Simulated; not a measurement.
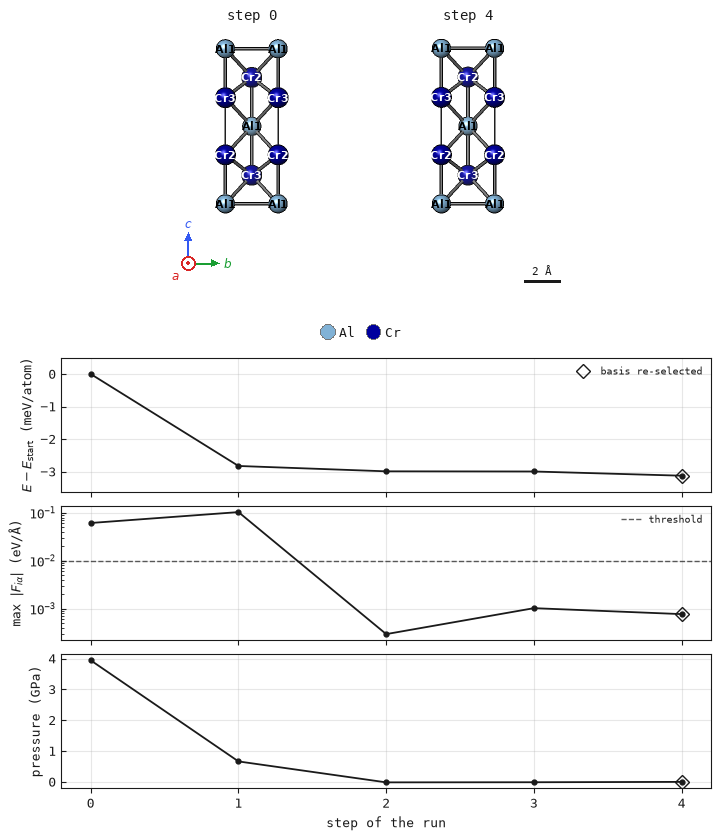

First and last geometry of a relaxation of crystalline AlCr2 (built on the database_139 type), with the history of the run. Style: ball-and-stick. Shown: the conventional cell (2 times the calculation's cell), along the a axis. Lengths and directions refer to the drawn axes.

Case: structure listed in a database for this formula (I4/mmm, No. 139).

The calculation used an electronic-structure code, DFT PBE, scalar-relativistic, plane waves, PAW. Set-up: plane-wave cutoff 420 eV; k-point mesh 22 × 22 × 22; occupations gaussian; smearing width 0.1 eV; no spin polarisation; cell and atoms relaxed; force threshold 0.01 eV/Å; at most 80 steps.

What do the curves and the structures tell?

Answer. It converged. After 3 accepted moves (4 points after the start) the energy has fallen by 3.1 meV per atom. Largest force component: 0.061 eV/Å at the start, 0.00077 eV/Å at the end. The pressure goes from 3.94 to 0.00 GPa. The SCF was repeated once at an unchanged geometry on a basis and grid sized afresh for the cell, which shifted the energy by 0.1 meV per atom at most. The atoms keep their places relative to the cell (all moves are under 0.005 Å). The volume changes by +2.0 %, with a = b 2.931 → 2.955 Å (+0.8 %), c 8.626 → 8.650 Å (+0.3 %). Among the contacts that change: Al1–Al1 2.931 → 2.955 Å, Cr2–Cr3 2.360 → 2.377 Å, Al1–Cr2 2.613 → 2.630 Å, Al1–Cr2 (another image) 2.721 → 2.729 Å. The space group stays I4/mmm (No. 139). The run took 100 s on 1 thread of Intel(R) Xeon(R) 6975P-C (Granite Rapids), with other jobs on the host, peak memory 0.98 GiB.
